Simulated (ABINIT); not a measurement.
# AlAs: single-point calculation

- system: AlAs (2 atoms in the cell)
- method: Kohn-Sham DFT of a periodic cell, LDA, JTH PAW LDA v2.0, no spin polarisation (ABINIT 10.8.3)

The structure derives from an entry of the Crystallography Open Database.

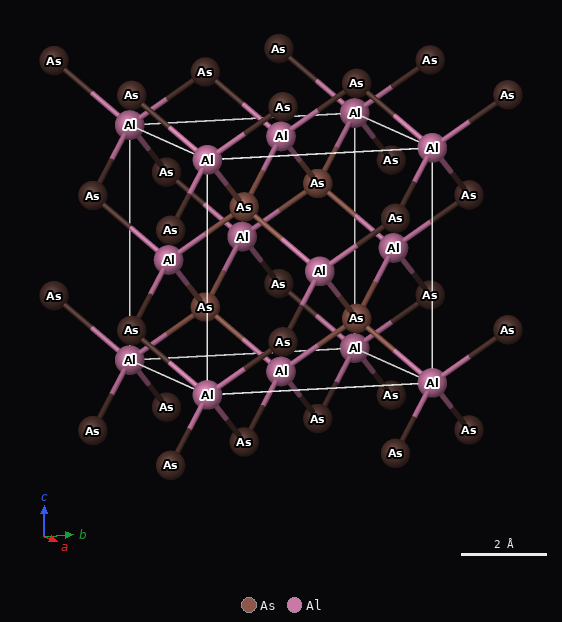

*The input geometry (ball-and-stick view of the cell 4 times as large as that of the calculation, set on its symmetry axes, seen slightly off an axis; neighbours outside the cell are drawn fainter).*

Near neighbours in the crystal (not all of them lie inside the picture): As has 4 Al at 2.45 Å; Al has 4 As at 2.45 Å.

Results in brief

- outcome: converged
- space group (tolerance 0.01 Å): F-43m (216)
- electrons treated: 18
- free energy: −3164.1976 eV
- Fermi energy: 5.577 eV
- gap on the k-point mesh: 1.80 eV
- pressure: −0.26 GPa
- largest force (length of the vector): under 0.001 eV/Å
- hardware: 1 thread of AMD EPYC (Zen 5), 64 GiB of memory available, shared host
- wall time: 2.4 s
- peak memory: 0.12 GiB

The k-point mesh is coarse for a cell of this size, so the results may not be converged.

Input file
```
# Pseudopotentials
pp_dirpath "./"
pseudos "As.LDA_PW-JTH.xml, Al.LDA_PW-JTH.xml"

# Structure
acell 4.0027900669 4.0027900669 4.0027900669 Angstrom
rprim
     0.0000000000     0.7071067812     0.7071067812
     0.7071067812     0.0000000000     0.7071067812
     0.7071067812     0.7071067812     0.0000000000
ntypat 2
znucl 33 13
natom 2
typat 1 2
xred
     0.7500000000     0.7500000000     0.7500000000
     0.0000000000     0.0000000000     0.0000000000

# Plane-wave basis
ecut 20.0
pawecutdg 40.0

# k points
kptopt 1
ngkpt 3 3 3
nshiftk 1
shiftk 0.0 0.0 0.0

# Exchange and correlation
ixc 7

# Bands and occupations
nband 13
occopt 3
tsmear 0.05 eV

# SCF cycle
nstep 100
tolvrs 1.0e-9

# Output
iomode 3
prtwf 0
prtden 0
prteig 0
prtebands 0
prtvol 2
```

Launched with:
```bash
abinit run.abi > log 2>&1
```

The program's output
```
.Version 10.8.3 of ABINIT
 Symmetries : space group F-4 3 m (#216); Bravais cF (face-center cubic)
================================================================================
 Values of the parameters that define the memory need of the present run
     intxc =       0    ionmov =       0      iscf =      17    lmnmax =      18
     lnmax =       6     mgfft =      32  mpssoang =       3    mqgrid =    3001
     natom =       2  nloc_mem =       2    nspden =       1   nspinor =       1
    nsppol =       1      nsym =      24    n1xccc =       1    ntypat =       2
    occopt =       3   xclevel =       1
       mpw =        1316          nfft =       32768          nkpt =           4
 PAW method is used; the additional fine FFT grid is defined by:
   mgfftf=        45    nfftf =     91125
================================================================================
================================================================================

--------------------------------------------------------------------------------
------------- Echo of variables that govern the present computation ------------
--------------------------------------------------------------------------------
 -outvars: echo values of preprocessed input variables --------
            acell      7.5641769659E+00  7.5641769659E+00  7.5641769659E+00 Bohr
              amu      7.49215900E+01  2.69815390E+01
             ecut      2.00000000E+01 Hartree
              ixc           7
         kptrlatt        3    0    0      0    3    0      0    0    3
          kptrlen      2.26925309E+01
            natom           2
            nband          13
            ngfft          32      32      32
          ngfftdg          45      45      45
             nkpt           4
            nstep         100
             nsym          24
           ntypat           2
           occopt           3
        pawecutdg      4.00000000E+01 Hartree
           prtden           0
        prtebands           0
           prteig           0
           prtvol           2
            prtwf           0
            rprim      0.0000000000E+00  7.0710678120E-01  7.0710678120E-01
                       7.0710678120E-01  0.0000000000E+00  7.0710678120E-01
                       7.0710678120E-01  7.0710678120E-01  0.0000000000E+00
          spgroup         216
           tolvrs      1.00000000E-09
           tsmear      1.83746611E-03 Hartree
            typat      1  2
           useylm           1
           xangst      4.2456000000E+00  4.2456000000E+00  4.2456000000E+00
                       0.0000000000E+00  0.0000000000E+00  0.0000000000E+00
            xcart      8.0230212402E+00  8.0230212402E+00  8.0230212402E+00
                       0.0000000000E+00  0.0000000000E+00  0.0000000000E+00
             xred      7.5000000000E-01  7.5000000000E-01  7.5000000000E-01
                       0.0000000000E+00  0.0000000000E+00  0.0000000000E+00
            znucl       33.00000   13.00000

================================================================================

 chkinp: Checking input parameters for consistency.

================================================================================
== DATASET  1 ==================================================================

--- !DatasetInfo
iteration_state: {dtset: 1, }
dimensions: {natom: 2, nkpt: 4, mband: 13, nsppol: 1, nspinor: 1, nspden: 1, mpw: 1316, }
cutoff_energies: {ecut:  20.0, pawecutdg:  40.0, }
electrons: {nelect:   1.80000000E+01, charge:   0.00000000E+00, occopt:   3.00000000E+00, tsmear:   1.83746611E-03, }
meta: {optdriver: 0, ionmov: 0, optcell: 0, iscf: 17, paral_kgb: 0, }
...

 Exchange-correlation functional for the present dataset will be:
  LDA: Perdew-Wang 92 LSD fit to Ceperley-Alder data - ixc=7
  J.P.Perdew and Y.Wang, PRB 45, 13244 (1992)

 Real(R)+Recip(G) space primitive vectors, cartesian coordinates (Bohr,Bohr^-1):
 R(1)=  0.0000000  5.3486808  5.3486808  G(1)= -0.0934810  0.0934810  0.0934810
 R(2)=  5.3486808  0.0000000  5.3486808  G(2)=  0.0934810 -0.0934810  0.0934810
 R(3)=  5.3486808  5.3486808  0.0000000  G(3)=  0.0934810  0.0934810 -0.0934810
 Unit cell volume ucvol=  3.0603426E+02 bohr^3
 Angles (23,13,12)=  6.00000000E+01  6.00000000E+01  6.00000000E+01 degrees

 Coarse grid specifications (used for wave-functions):

 getcut: wavevector=  0.0000  0.0000  0.0000  ngfft=  32  32  32
         ecut(hartree)=     20.000   => boxcut(ratio)=   2.10140

 Fine grid specifications (used for densities):

 getcut: wavevector=  0.0000  0.0000  0.0000  ngfft=  45  45  45
         ecut(hartree)=     40.000   => boxcut(ratio)=   2.04313

--- Pseudopotential description ------------------------------------------------
- pspini: atom type   1  psp file is ./As.LDA_PW-JTH.xml
 Pseudopotential format is: paw10
 basis_size (lnmax)=  6 (lmn_size= 18), orbitals=   0   0   1   1   2   2
 Spheres core radius: rc_sph= 2.10391912
 Shapefunction is BESSEL type: shapef(r,l)=aa(1,l)*jl(q(1,l)*r)+aa(2,l)*jl(q(2,l)*r)
 Radius for shape functions =  1.70360438
 Compensation charge density is not taken into account in XC energy/potential

- pspini: atom type   2  psp file is ./Al.LDA_PW-JTH.xml
 Pseudopotential format is: paw10
 basis_size (lnmax)=  4 (lmn_size=  8), orbitals=   0   0   1   1
 Spheres core radius: rc_sph= 1.90363307
 Shapefunction is SIN type: shapef(r)=[sin(pi*r/rshp)/(pi*r/rshp)]**2
 Radius for shape functions =  1.60786206
 Compensation charge density is not taken into account in XC energy/potential

   3.15519731E+02                                ecore*ucvol(ha*bohr**3)
--------------------------------------------------------------------------------

================================================================================

--- !BeginCycle
iteration_state: {dtset: 1, }
solver: {iscf: 17, nstep: 100, nline: 4, wfoptalg: 10, }
tolerances: {tolvrs: 1.00E-09, }
...

     iter   Etot(hartree)      deltaE(h)  residm     nres2
 ETOT  1  -115.90389577507    -1.159E+02 3.707E-01 2.518E+00
 ETOT  2  -116.28740388834    -3.835E-01 8.567E-03 1.117E+00
 ETOT  3  -116.28241163947     4.992E-03 1.148E-02 8.444E-02
 ETOT  4  -116.28225465182     1.570E-04 2.909E-04 4.605E-02
 ETOT  5  -116.28214402023     1.106E-04 4.905E-05 6.334E-03
 ETOT  6  -116.28212385729     2.016E-05 7.438E-05 1.641E-03
 ETOT  7  -116.28211717966     6.678E-06 6.975E-06 1.682E-04
 ETOT  8  -116.28211666024     5.194E-07 1.088E-05 2.283E-05
 ETOT  9  -116.28211658682     7.342E-08 1.219E-06 2.340E-06
 ETOT 10  -116.28211658114     5.675E-09 1.913E-06 1.845E-07
 ETOT 11  -116.28211658080     3.427E-10 2.048E-07 3.606E-09
 ETOT 12  -116.28211658083    -2.798E-11 3.351E-07 2.130E-09
 ETOT 13  -116.28211658082     7.276E-12 3.522E-08 5.593E-11

 At SCF step   13       nres2   =  5.59E-11 < tolvrs=  1.00E-09 =>converged.

 Cartesian components of stress tensor (hartree/bohr^3)
  sigma(1 1)=  8.84777192E-06  sigma(3 2)=  0.00000000E+00
  sigma(2 2)=  8.84777192E-06  sigma(3 1)=  0.00000000E+00
  sigma(3 3)=  8.84777192E-06  sigma(2 1)=  0.00000000E+00

--- !ResultsGS
iteration_state: {dtset: 1, }
comment   : Summary of ground state results
lattice_vectors:
- [  0.0000000,   5.3486808,   5.3486808, ]
- [  5.3486808,   0.0000000,   5.3486808, ]
- [  5.3486808,   5.3486808,   0.0000000, ]
lattice_lengths: [   7.56418,    7.56418,    7.56418, ]
lattice_angles: [ 60.000,  60.000,  60.000, ] # degrees, (23, 13, 12)
lattice_volume:   3.0603426E+02
convergence: {deltae:  7.276E-12, res2:  5.593E-11, residm:  3.522E-08, diffor: null, }
etotal    :  -1.16282117E+02
entropy   :   0.00000000E+00
fermie    :   2.04944955E-01
cartesian_stress_tensor: # hartree/bohr^3
- [  8.84777192E-06,   0.00000000E+00,   0.00000000E+00, ]
- [  0.00000000E+00,   8.84777192E-06,   0.00000000E+00, ]
- [  0.00000000E+00,   0.00000000E+00,   8.84777192E-06, ]
pressure_GPa:  -2.6031E-01
xred      :
- [  7.5000E-01,   7.5000E-01,   7.5000E-01, As]
- [  0.0000E+00,   0.0000E+00,   0.0000E+00, Al]
cartesian_forces: # hartree/bohr
- [ -0.00000000E+00,  -0.00000000E+00,  -0.00000000E+00, ]
- [ -0.00000000E+00,  -0.00000000E+00,  -0.00000000E+00, ]
force_length_stats: {min:   0.00000000E+00, max:   0.00000000E+00, mean:   0.00000000E+00, }
...

 Integrated electronic density in atomic spheres:
 ------------------------------------------------
 Atom  Sphere_radius  Integrated_density
    1        2.10392         12.81401663
    2        1.90363          0.75063935

================================================================================

 ----iterations are completed or convergence reached----

 Mean square residual over all n,k,spin=   69.300E-11; max=  35.216E-09
   0.0000  0.0000  0.0000    1  3.15383E-12 kpt; spin; max resid(k); each band:
  7.10E-14 6.94E-14 7.07E-14 7.18E-16 1.09E-15 3.64E-13 2.16E-13 2.16E-13
  2.16E-13 2.53E-13 2.66E-12 3.15E-12 3.11E-12
   0.3333  0.0000  0.0000    1  2.43324E-12 kpt; spin; max resid(k); each band:
  4.45E-14 4.81E-14 4.88E-14 2.52E-14 2.53E-14 3.36E-13 2.04E-13 1.86E-13
  1.86E-13 7.42E-13 2.40E-12 2.43E-12 2.18E-13
   0.3333  0.3333  0.0000    1  4.74358E-11 kpt; spin; max resid(k); each band:
  6.20E-14 4.68E-14 4.64E-14 6.34E-14 1.67E-15 1.54E-13 1.91E-13 1.69E-13
  1.69E-13 9.53E-13 1.21E-12 1.05E-12 4.74E-11
  -0.3333  0.3333  0.0000    1  3.52164E-08 kpt; spin; max resid(k); each band:
  5.93E-14 3.29E-14 1.86E-14 5.53E-14 3.21E-14 1.28E-13 3.81E-13 9.46E-14
  1.69E-13 8.73E-13 1.12E-12 7.48E-10 3.52E-08
 reduced coordinates (array xred) for    2 atoms
       0.750000000000      0.750000000000      0.750000000000
       0.000000000000      0.000000000000      0.000000000000
 rms dE/dt=  0.0000E+00; max dE/dt=  0.0000E+00; dE/dt below (all hartree)
    1       0.000000000000      0.000000000000      0.000000000000
    2       0.000000000000      0.000000000000      0.000000000000

 cartesian coordinates (angstrom) at end:
    1      4.24560000003749     4.24560000003749     4.24560000003749
    2      0.00000000000000     0.00000000000000     0.00000000000000

 cartesian forces (hartree/bohr) at end:
    1     -0.00000000000000    -0.00000000000000    -0.00000000000000
    2     -0.00000000000000    -0.00000000000000    -0.00000000000000
 frms,max,avg= 0.0000000E+00 0.0000000E+00   0.000E+00  0.000E+00  0.000E+00 h/b

 cartesian forces (eV/Angstrom) at end:
    1     -0.00000000000000    -0.00000000000000    -0.00000000000000
    2     -0.00000000000000    -0.00000000000000    -0.00000000000000
 frms,max,avg= 0.0000000E+00 0.0000000E+00   0.000E+00  0.000E+00  0.000E+00 e/A
 length scales=  7.564176965945  7.564176965945  7.564176965945 bohr
              =  4.002790066900  4.002790066900  4.002790066900 angstroms
 Fermi (or HOMO) energy (hartree) =   0.20494   Average Vxc (hartree)=  -0.33067
 Eigenvalues (hartree) for nkpt=   4  k points:
 kpt#   1, nband= 13, wtk=  0.03704, kpt=  0.0000  0.0000  0.0000 (reduced coord)
  -1.09066   -1.09066   -1.09066   -1.09032   -1.09032   -0.26581    0.17243    0.17243
   0.17243    0.23843    0.32570    0.32570    0.32570
      occupation numbers for kpt#   1
   2.00000    2.00000    2.00000    2.00000    2.00000    2.00000    2.00000    2.00000
   2.00000    0.00000    0.00000    0.00000    0.00000
 kpt#   2, nband= 13, wtk=  0.29630, kpt=  0.3333  0.0000  0.0000 (reduced coord)
  -1.09065   -1.09063   -1.09063   -1.09032   -1.09032   -0.23084    0.00459    0.14767
   0.14767    0.25210    0.34689    0.34689    0.44050
      occupation numbers for kpt#   2
   2.00000    2.00000    2.00000    2.00000    2.00000    2.00000    2.00000    2.00000
   2.00000    0.00000    0.00000    0.00000    0.00000
 kpt#   3, nband= 13, wtk=  0.22222, kpt=  0.3333  0.3333  0.0000 (reduced coord)
  -1.09068   -1.09060   -1.09060   -1.09034   -1.09030   -0.21834    0.01220    0.10553
   0.10553    0.23914    0.27667    0.46801    0.46801
      occupation numbers for kpt#   3
   2.00000    2.00000    2.00000    2.00000    2.00000    2.00000    2.00000    2.00000
   2.00000    0.00000    0.00000    0.00000    0.00000
 kpt#   4, nband= 13, wtk=  0.44444, kpt= -0.3333  0.3333  0.0000 (reduced coord)
  -1.09065   -1.09061   -1.09060   -1.09032   -1.09030   -0.19810   -0.01589    0.04047
   0.11512    0.26148    0.40043    0.43653    0.44594
      occupation numbers for kpt#   4
   2.00000    2.00000    2.00000    2.00000    2.00000    2.00000    2.00000    2.00000
   2.00000    0.00000    0.00000    0.00000    0.00000
 Total charge density [el/Bohr^3]
)     Maximum=    3.8164E+00  at reduced coord.    0.7556    0.7556    0.7556
)Next maximum=    3.8164E+00  at reduced coord.    0.7333    0.7556    0.7556
)     Minimum=   -6.8515E-03  at reduced coord.    0.0000    0.0000    0.0000
)Next minimum=   -5.8121E-03  at reduced coord.    0.0222    0.0000    0.0000
   Integrated=    1.8000E+01

--- !EnergyTerms
iteration_state     : {dtset: 1, }
comment             : Components of total free energy in Hartree
kinetic             :  4.88248824603518E+00
hartree             :  4.04748110933066E+01
xc                  : -3.23932029647852E+00
Ewald energy        : -5.35193629849963E+01
psp_core            :  1.03099480779339E+00
local_psp           : -1.05450129419075E+02
PAW spherical_terms : -4.61596189513059E-01
internal            : -1.16282114742928E+02
'-kT*entropy'       : -3.22569804684323E-10
total_energy        : -1.16282114743251E+02
total_energy_eV     : -3.16419753777808E+03
...

--- !EnergyTermsDC
iteration_state     : {dtset: 1, }
comment             : '"Double-counting" decomposition of free energy'
band_energy         : -1.08951890074461E+01
Ewald energy        : -5.35193629849963E+01
psp_core            :  1.03099480779339E+00
xc_dc               : -3.98065242922054E+01
PAW spherical_terms : -1.30920351036448E+01
internal            : -1.16282116580499E+02
'-kT*entropy'       : -3.22569804684323E-10
total_energy_dc     : -1.16282116580822E+02
total_energy_dc_eV  : -3.16419758778093E+03
...

--- !EnergyTermsWithPAWCore
iteration_state     : {dtset: 1, }
comment             : 'Components of total free energy, including PAW core contributions'
Total energy        : -2.49988958477551E+03
Total energy DC     : -2.49988958661308E+03
Total energy (eV)   : -6.80254610636316E+04
Total energy DC (eV): -6.80254611136344E+04
...

 Cartesian components of stress tensor (hartree/bohr^3)
  sigma(1 1)=  8.84777192E-06  sigma(3 2)=  0.00000000E+00
  sigma(2 2)=  8.84777192E-06  sigma(3 1)=  0.00000000E+00
  sigma(3 3)=  8.84777192E-06  sigma(2 1)=  0.00000000E+00

-Cartesian components of stress tensor (GPa)         [Pressure= -2.6031E-01 GPa]
- sigma(1 1)=  2.60310437E-01  sigma(3 2)=  0.00000000E+00
- sigma(2 2)=  2.60310437E-01  sigma(3 1)=  0.00000000E+00
- sigma(3 3)=  2.60310437E-01  sigma(2 1)=  0.00000000E+00

== END DATASET(S) ==============================================================
================================================================================

 -outvars: echo values of variables after computation  --------
            acell      7.5641769659E+00  7.5641769659E+00  7.5641769659E+00 Bohr
           etotal     -1.1628211658E+02
            fcart     -0.0000000000E+00 -0.0000000000E+00 -0.0000000000E+00
                      -0.0000000000E+00 -0.0000000000E+00 -0.0000000000E+00
            rprim      0.0000000000E+00  7.0710678120E-01  7.0710678120E-01
                       7.0710678120E-01  0.0000000000E+00  7.0710678120E-01
                       7.0710678120E-01  7.0710678120E-01  0.0000000000E+00
           strten      8.8477719236E-06  8.8477719236E-06  8.8477719236E-06
                       0.0000000000E+00  0.0000000000E+00  0.0000000000E+00
           xangst      4.2456000000E+00  4.2456000000E+00  4.2456000000E+00
                       0.0000000000E+00  0.0000000000E+00  0.0000000000E+00
             xred      7.5000000000E-01  7.5000000000E-01  7.5000000000E-01
                       0.0000000000E+00  0.0000000000E+00  0.0000000000E+00
 Calculation completed.
```
